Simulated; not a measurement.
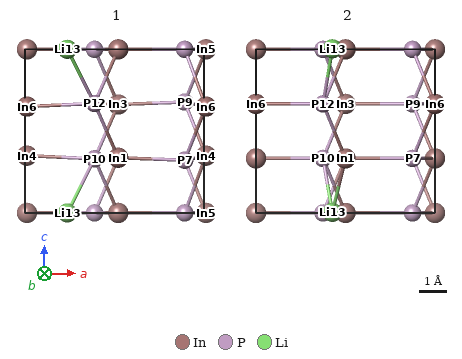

Two geometries of a defect cell of composition LiIn6P6 (cell charge +1), drawn at one scale. One is the start of a relaxation, the other its converged end. Style: ball-and-stick. Shown: the cell of the calculation, along the b axis.

Computed with DFT PBEsol, scalar-relativistic, plane waves, PAW. Set-up: plane-wave cutoff 420 eV; k-point mesh 2 × 2 × 2; occupations gaussian; smearing width 0.02 eV; no spin polarisation; atoms relaxed in a fixed cell; force threshold 0.02 eV/Å; at most 60 steps.

Q: Which geometry has the lower energy?

A: Structure 1 is the relaxed one. Case: Li interstitial, charge +1, atoms relaxed. Over 8 geometry steps the energy falls by 1.132 eV per cell of the calculation. Largest force component: 2.2 eV/Å at the start, 0.01 eV/Å at the end. The largest move is that of the Li atom, 1.31 Å roughly along −a. Largest moves by element: Li 1.31 Å, P 0.15 Å, In 0.15 Å. The cell stays as it was. Among the contacts that change: In–Li 2.223 → 3.102 Å, In–Li 2.549 → 3.102 Å, In–Li 2.585 → 3.102 Å, Li–P 2.297 → 2.593 Å. Near contacts open, among them: In–Li (2.22 → 3.10 Å). Among the angles between lasting bonds that change: In–P–Li 98.9° → 69.5°, In–P–Li 97.7° → 69.5°, In–P–Li 151.1° → 177.2°. The run took 24 s on 4 threads of Arm Neoverse V2 (shared host), peak memory 0.86 GiB.

Limits of the set-up: the periodic images lie only 6.8 Å apart, so the values are limited by the cell's size; the cell is charged, on a uniform background, and energies carry no finite-size correction.
